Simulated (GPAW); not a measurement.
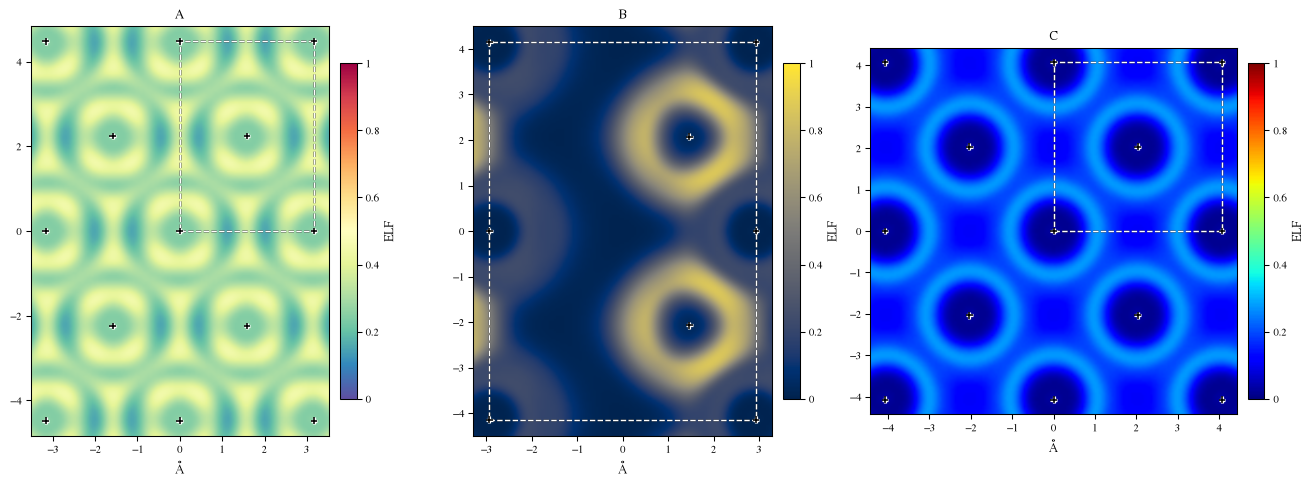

The ELF of 3 systems, each on a plane through atoms (crosses mark nuclei in the plane).

Theory: Kohn-Sham DFT of a periodic cell, PBE, GPAW PAW data sets (gpaw-data 1.2.1) in GPAW.

System 1: Au, the (001) plane of the conventional cell. Space group Fm-3m; computed pressure about 13 GPa in this cell.

```yaml
crystal:
  lattice:
    - [4.07000, 0.00000, 0.00000]
    - [0.00000, 4.07000, 0.00000]
    - [0.00000, 0.00000, 4.07000]
  atoms:
    - { symbol: Au, position: [0.00000, 0.00000, 0.00000] }
    - { symbol: Au, position: [0.50000, 0.50000, 0.00000] }
    - { symbol: Au, position: [0.50000, 0.00000, 0.50000] }
    - { symbol: Au, position: [0.00000, 0.50000, 0.50000] }
```

System 2: Mo, the (011̄) plane of the conventional cell. Space group Im-3m; a cell that goes back to a database of computed crystals (as listed there, or changed since), not necessarily the ambient phase; computed pressure about −2 GPa in this cell.

System 3: InP, the (101) plane of the conventional cell. Space group F-43m; computed pressure about 3 GPa in this cell.

> Which map belongs to which system?

Panel A is system 2, Mo: the plane holds Mo. Mo–Mo (2.74 Å): the ELF is about 0.30 at the midpoint: no localised pair shows between them. Panel B is system 3, InP: the plane holds In and P. In–P (2.54 Å): the ELF peaks at about 0.85 in the valence shell of P, 1.0 Å from its nucleus, and is about 0.50 at the midpoint. Panel C is system 1, Au: the plane holds Au. Au–Au (2.88 Å): the ELF is about 0.20 at the midpoint; no shared electron pair shows on this line.

Cost: 3 timed runs behind this (PBE single point) needed 12 to 18 s of wall time each, on one thread of AMD EPYC 7R43 (Zen 3) or Arm Neoverse V1. The hosts were shared with other jobs, which can slow a run.
